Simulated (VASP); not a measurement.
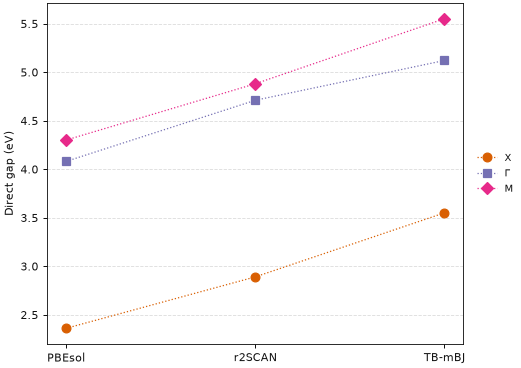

Direct gap at each named k point, by several methods on one cell of cubic perovskite-type ZrPbO3, space group Pm-3m (No. 221), 5 atoms in the cell; cubic a = 4.142 Å. All runs are without spin-orbit coupling and carry no moments. In some of the methods the smallest gap is indirect or lies off these points.

### Does TB-mBJ open these direct gaps by one amount over PBEsol?

The shifts are +1.19 eV at X, +1.04 eV at Γ and +1.25 eV at M, and at points that aren't plotted +1.17 eV (R): over the named points that both runs hold, a spread of 0.21 eV on a mean of 1.17 eV, so one shift describes them only roughly.

### How do the methods rank at X?

From low to high: PBEsol 2.36, r2SCAN 2.89, TB-mBJ 3.55 eV.

```csv
method,program,X (eV),Γ (eV),M (eV)
PBEsol,VASP,2.36,4.08,4.30
r2SCAN,VASP,2.89,4.71,4.88
TB-mBJ,VASP,3.55,5.12,5.55
```

Settings. PBEsol: VASP PAW PBE potentials, release 64 (Zr_sv, Pb_d, O), 6×6×6 k mesh, 520 eV cutoff, Gaussian smearing of 0.02 eV (VASP). r2SCAN: VASP PAW PBE potentials, release 64 (Zr_sv, Pb_d, O), 6×6×6 k mesh, 520 eV cutoff, Gaussian smearing of 0.02 eV (VASP 6.6.1). TB-mBJ: VASP PAW PBE potentials, release 64 (Zr_sv, Pb_d, O), 6×6×6 k mesh, 520 eV cutoff, Gaussian smearing of 0.02 eV (VASP 6.6.1).

The PAW data sets were made with another functional. Spin-orbit coupling is left out, which matters for Pb. ZrPbO3 is cubic only at high temperature; at room temperature it is distorted. The cell was derived from a database entry in an earlier step, so it needn't be the measured one. TB-mBJ: this is a model potential built to give gaps, with no total energy. Over all k points computed the smallest gap is 2.33 eV in PBEsol, from the valence top at M to the conduction bottom at X.

Wall-clock times with 5 atoms in the input: PBEsol band structure, 85 s; TB-mBJ band structure, 2.9 min; r2SCAN band structure, 3.9 min. They ran on one MPI rank of Intel Xeon Platinum 8488C (Sapphire Rapids). Launch command: `mpirun -np 1 vasp_std > vasp.out`. This isn't a like-for-like benchmark. The hosts were shared, so the times are rough.
